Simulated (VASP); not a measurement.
**Run report: AgI, geometry relaxation (part 2 of 2)**

The same run, continued: AgI (P6₃mc, 4 atoms in the cell); Kohn-Sham DFT of a periodic cell, LDA, VASP PAW LDA potentials, recommended, no spin polarisation (VASP 6.6.1); cutoff 600 eV, 9×9×4 k-mesh, Gaussian smearing of 0.03 eV. The structure derives from an entry of the Crystallography Open Database.

Geometry of the input (Å; fractional positions):
```
4.4808  0.0000  0.0000
-2.2404  3.8805  -0.0000
0.0000  -0.0000  7.3483
Ag 0.6667  0.3333  0.6281
Ag 0.3333  0.6667  0.1281
I  0.6667  0.3333  0.0019
I  0.3333  0.6667  0.5019
```

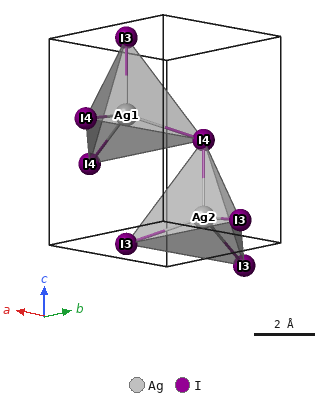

**Figure 1.** The geometry at step 1 of the log (polyhedral view of the cell of the calculation, seen at an oblique angle; polyhedra are completed across the faces of the cell; atoms are numbered from 1 in the order of the input).

**Parts of OUTCAR, continued**
```
 number of electron      35.9999995 magnetization

 Free energy of the ion-electron system (eV)
  ---------------------------------------------------
  ext. energy  EPLUGINS =         0.00000000
  ---------------------------------------------------
  free energy    TOTEN  =       -12.24628353 eV

  energy without entropy =      -12.24628353  energy(sigma->0) =      -12.24628353

------------------------ aborting loop because EDIFF is reached ----------------------------------------

  FORCE on cell =-STRESS in cart. coord.  units (eV):
  Direction    XX          YY          ZZ          XY          YZ          ZX
  --------------------------------------------------------------------------------------
  -------------------------------------------------------------------------------------
  Total        0.0267107      0.0267107      0.0150650      0.0000000      0.0000000      0.0000000
  in kB        0.3349425      0.3349425      0.1889093      0.0000000      0.0000000      0.0000000
  external PRESSURE =       0.2862648 kB  Pullay stress =       0.0000000 kB

 VOLUME and BASIS-vectors are now :
 -----------------------------------------------------------------------------
  energy-cutoff  :      600.00
  volume of cell :      127.77
      direct lattice vectors                 reciprocal lattice vectors
     4.480772593  0.000000000  0.000000000     0.223175798  0.128850607  0.000000000
    -2.240386297  3.880462894  0.000000000     0.000000000  0.257701214  0.000000000
     0.000000000  0.000000000  7.348330415     0.000000000  0.000000000  0.136085334

 POSITION                                       TOTAL-FORCE (eV/Angst)
 -----------------------------------------------------------------------------------
      2.24039      1.29349      4.61534         0.000000     -0.000000     -0.003738
     -0.00000      2.58698      0.94117        -0.000000      0.000000     -0.003738
      2.24039      1.29349      0.01411        -0.000000      0.000000      0.003738
     -0.00000      2.58698      3.68828         0.000000      0.000000      0.003738
 -----------------------------------------------------------------------------------
    total drift:                               -0.000000      0.000000      0.000423

  FREE ENERGIE OF THE ION-ELECTRON SYSTEM (eV)
  ---------------------------------------------------
  free  energy   TOTEN  =       -12.2462835305 eV

  energy  without entropy=      -12.2462835305  energy(sigma->0) =      -12.24628353

--------------------------------------- Ionic step        2  -------------------------------------------

 number of electron      35.9999995 magnetization

 Free energy of the ion-electron system (eV)
  ---------------------------------------------------
  ext. energy  EPLUGINS =         0.00000000
  ---------------------------------------------------
  free energy    TOTEN  =       -12.24629581 eV

  energy without entropy =      -12.24629581  energy(sigma->0) =      -12.24629581

 E-fermi :   3.8402     XC(G=0):  -9.1582     alpha+bet : -9.1827

 val. band max:        3.7187477096   @ k =   0.0000   0.0000   0.0000
 cond. band min:       4.8448582843   @ k =   0.0000   0.0000   0.0000
 fundamental gap:      1.1261105747
 Fermi energy:         3.8402282613

 k-point     1 :       0.0000    0.0000    0.0000
  band No.  band energies     occupation
      1      -9.5460      2.00000
      2      -9.1895      2.00000
      3      -0.9696      2.00000
      4      -0.9593      2.00000
      5      -0.9526      2.00000
      6      -0.9526      2.00000
      7      -0.7967      2.00000
      8      -0.7967      2.00000
      9       0.2129      2.00000
     10       0.2129      2.00000
     11       0.3238      2.00000
     12       0.3238      2.00000
     13       0.4370      2.00000
     14       2.8875      2.00000
     15       2.8875      2.00000
     16       3.6323      2.00000
     17       3.7187      2.00000
     18       3.7187      2.00000
     19       4.8449      0.00000
     20       6.1380      0.00000
     21       9.2370      0.00000
     22       9.2370      0.00000

 k-point     2 :       0.1111    0.0000    0.0000
  band No.  band energies     occupation
      1      -9.5109      2.00000
      2      -9.1716      2.00000
      3      -0.9905      2.00000
      4      -0.9452      2.00000
      5      -0.9300      2.00000
      6      -0.8989      2.00000
      7      -0.8045      2.00000
      8      -0.7628      2.00000
      9       0.1930      2.00000
     10       0.2103      2.00000
     11       0.3117      2.00000
     12       0.3296      2.00000
     13       0.4653      2.00000
     14       2.4870      2.00000
     15       2.7337      2.00000
     16       3.1784      2.00000
     17       3.5420      2.00000
     18       3.6258      2.00000
     19       5.4091      0.00000
     20       6.5635      0.00000
     21       8.8353      0.00000
     22       9.3987      0.00000

 k-point     3 :       0.2222    0.0000    0.0000
  band No.  band energies     occupation
      1      -9.4172      2.00000
      2      -9.1284      2.00000
      3      -1.0690      2.00000
      4      -0.9118      2.00000
      5      -0.8752      2.00000
      6      -0.7989      2.00000
      7      -0.7375      2.00000
      8      -0.6693      2.00000
      9       0.1466      2.00000
     10       0.2171      2.00000
     11       0.2824      2.00000
     12       0.3426      2.00000
     13       0.5529      2.00000
     14       1.7243      2.00000
     15       2.3689      2.00000
     16       2.3921      2.00000
     17       3.2710      2.00000
     18       3.3847      2.00000
     19       6.2009      0.00000
     20       7.1361      0.00000
     21       8.4967      0.00000
     22       9.3294      0.00000

 k-point     4 :       0.3333    0.0000    0.0000
  band No.  band energies     occupation
      1      -9.2982      2.00000
      2      -9.0866      2.00000
      3      -1.1255      2.00000
      4      -0.9405      2.00000
      5      -0.8190      2.00000
      6      -0.7021      2.00000
      7      -0.5934      2.00000
      8      -0.5456      2.00000
      9       0.1502      2.00000
     10       0.2511      2.00000
     11       0.2720      2.00000
     12       0.3593      2.00000
     13       0.6420      2.00000
     14       1.1046      2.00000
     15       1.6834      2.00000
     16       1.9701      2.00000
     17       2.8744      2.00000
     18       3.1050      2.00000
     19       6.7249      0.00000
     20       7.1442      0.00000
     21       8.4560      0.00000
     22       9.1838      0.00000

 k-point     5 :       0.4444    0.0000    0.0000
  band No.  band energies     occupation
      1      -9.2053      2.00000
      2      -9.0714      2.00000
      3      -1.1170      2.00000
      4      -0.9985      2.00000
      5      -0.7870      2.00000
      6      -0.6138      2.00000
      7      -0.5594      2.00000
      8      -0.4518      2.00000
      9       0.2035      2.00000
     10       0.2950      2.00000
     11       0.3715      2.00000
     12       0.3747      2.00000
     13       0.5674      2.00000
     14       0.8905      2.00000
     15       1.2231      2.00000
     16       1.7021      2.00000
     17       2.5356      2.00000
     18       2.9184      2.00000
     19       6.8915      0.00000
     20       7.0664      0.00000
     21       8.2782      0.00000
     22       9.4750      0.00000

 [... the levels of 18 k-points are left out ...]

 k-point    24 :       0.3333    0.3333    0.2500
  band No.  band energies     occupation
      1      -9.0992      2.00000
      2      -9.0992      2.00000
      3      -0.9269      2.00000
      4      -0.8892      2.00000
      5      -0.8892      2.00000
      6      -0.6342      2.00000
      7      -0.5022      2.00000
      8      -0.5022      2.00000
      9       0.1874      2.00000
     10       0.2123      2.00000
     11       0.3244      2.00000
     12       0.3244      2.00000
     13       0.7399      2.00000
     14       0.7399      2.00000
     15       1.0032      2.00000
     16       1.9563      2.00000
     17       2.1677      2.00000
     18       2.1677      2.00000
     19       7.8997      0.00000
     20       7.8997      0.00000
     21       8.0997      0.00000
     22       9.7564      0.00000

 [... further k-points ...]

------------------------ aborting loop because EDIFF is reached ----------------------------------------

  FORCE on cell =-STRESS in cart. coord.  units (eV):
  Direction    XX          YY          ZZ          XY          YZ          ZX
  --------------------------------------------------------------------------------------
  -------------------------------------------------------------------------------------
  Total        0.0158431      0.0158431      0.0040497      0.0000000      0.0000000     -0.0000000
  in kB        0.1985024      0.1985024      0.0507397      0.0000000      0.0000000     -0.0000000
  external PRESSURE =       0.1492482 kB  Pullay stress =       0.0000000 kB

 VOLUME and BASIS-vectors are now :
 -----------------------------------------------------------------------------
  energy-cutoff  :      600.00
  volume of cell :      127.87
      direct lattice vectors                 reciprocal lattice vectors
     4.482216067  0.000000000  0.000000000     0.223103926  0.128809112  0.000000000
    -2.241108034  3.881712980 -0.000000000     0.000000000  0.257618223  0.000000000
     0.000000000  0.000000000  7.349665557    -0.000000000  0.000000000  0.136060613

 POSITION                                       TOTAL-FORCE (eV/Angst)
 -----------------------------------------------------------------------------------
      2.24111      1.29390      4.61600         0.000000     -0.000000     -0.003569
     -0.00000      2.58781      0.94116        -0.000000      0.000000     -0.003569
      2.24111      1.29390      0.01429        -0.000000      0.000000      0.003569
     -0.00000      2.58781      3.68913        -0.000000     -0.000000      0.003569
 -----------------------------------------------------------------------------------
    total drift:                               -0.000000      0.000000      0.000442

  FREE ENERGIE OF THE ION-ELECTRON SYSTEM (eV)
  ---------------------------------------------------
  free  energy   TOTEN  =       -12.2462958121 eV

  energy  without entropy=      -12.2462958121  energy(sigma->0) =      -12.24629581

 reached required accuracy - stopping structural energy minimisation
```

**CONTCAR**
```
AgI
   1.00000000000000
     4.4822160672508540    0.0000000000000000    0.0000000000000000
    -2.2411080336254270    3.8817129795245715   -0.0000000000000000
     0.0000000000000000    0.0000000000000000    7.3496655573020435
  Ag              I
     2     2
Direct
     0.6666666667000030    0.3333333332999970    0.6280551740447733
     0.3333333332999970    0.6666666667000030    0.1280551740447733
     0.6666666667000030    0.3333333332999970    0.0019448259552293
     0.3333333332999970    0.6666666667000030    0.5019448259552293

  0.00000000E+00  0.00000000E+00  0.00000000E+00
  0.00000000E+00  0.00000000E+00  0.00000000E+00
  0.00000000E+00  0.00000000E+00  0.00000000E+00
  0.00000000E+00  0.00000000E+00  0.00000000E+00
```

**Trajectory as extended XYZ (Å, eV, eV/Å), 2 frames, from step=0 to step=1**
```
4
Lattice="4.4808 0.0000 0.0000 -2.2404 3.8805 0.0000 0.0000 0.0000 7.3483" Properties=species:S:1:pos:R:3:forces:R:3 step=0 energy=-12.24628
Ag    2.2404    1.2935    4.6153    0.0000   0.0000  -0.0037
Ag    0.0000    2.5870    0.9412    0.0000   0.0000  -0.0037
I     2.2404    1.2935    0.0141    0.0000   0.0000   0.0037
I     0.0000    2.5870    3.6883    0.0000   0.0000   0.0037
4
Lattice="4.4822 0.0000 0.0000 -2.2411 3.8817 -0.0000 0.0000 0.0000 7.3497" Properties=species:S:1:pos:R:3:forces:R:3 step=1 energy=-12.24630
Ag    2.2411    1.2939    4.6160    0.0000   0.0000  -0.0036
Ag    0.0000    2.5878    0.9412    0.0000   0.0000  -0.0036
I     2.2411    1.2939    0.0143    0.0000   0.0000   0.0036
I     0.0000    2.5878    3.6891    0.0000   0.0000   0.0036
```

The LDA cell relaxation behind this (4 atoms in its input) took 92 s on one MPI rank of Intel Xeon 6975P-C (Granite Rapids). Launch command: `mpirun -np 1 vasp_std > vasp.out`. The host was shared with other jobs, which can slow a run.
